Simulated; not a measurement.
```
In N
1.0
     3.53300    0.00000    0.00000
    -1.76650    3.05967    0.00000
     0.00000    0.00000    5.69300
In N
2 2
Direct
  0.66667 0.33333 0.50000
  0.33333 0.66667 0.00000
  0.66667 0.33333 0.87500
  0.33333 0.66667 0.37500
```

Space group P6₃mc; computed pressure about 6 GPa in this cell.

These are results of an electronic-structure code, the program Kohn-Sham DFT of a periodic cell, PBE, built-in PAW small core, not measurements.

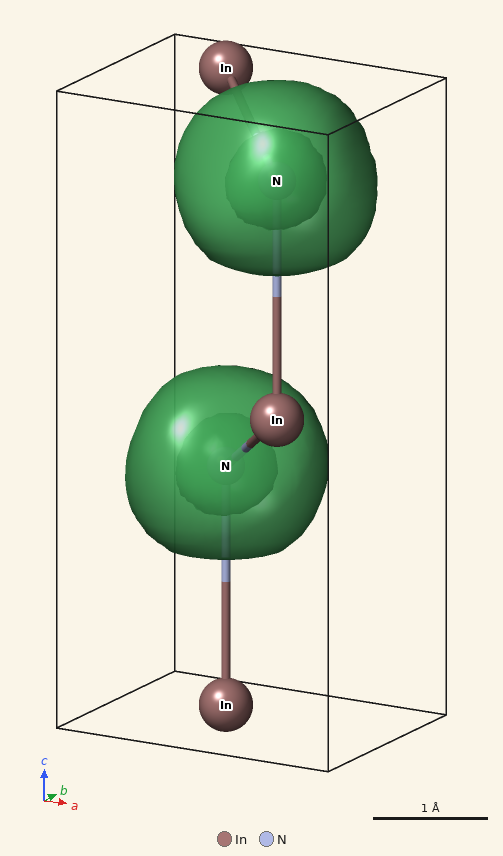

InN. Isosurface of the ELF at 0.7 (green), seen slightly off an axis. Core shells and regions of very low density are left out. Sticks mark near contacts.

Core electrons are frozen (PAW), and the valence fields are smoothed inside the atomic spheres.

### Where are the electrons localised?

The surface consists of two regions wrapped around N (the valence shell of each), counted in one cell of 4 atoms. Any copies at cell faces, edges or corners count once. Profiles from the grid: In–N (2.13 Å): the ELF peaks at about 0.85 in the valence shell of N, 0.6 Å from its nucleus, and is about 0.25 at the midpoint: no localised pair shows between them.

Cost: the PBE single point behind this (4 atoms in its input) took 2.6 s of wall time on 2 threads of Arm Neoverse V2, with a peak memory of 0.36 GiB. Launch command: `dft run input.yaml --threads 2 --pin off --max-ram 5120MiB --backend cpu --events-out ev --progress --plain --runs-dir out`. The host was shared, so the time is rough. The program was a development build.
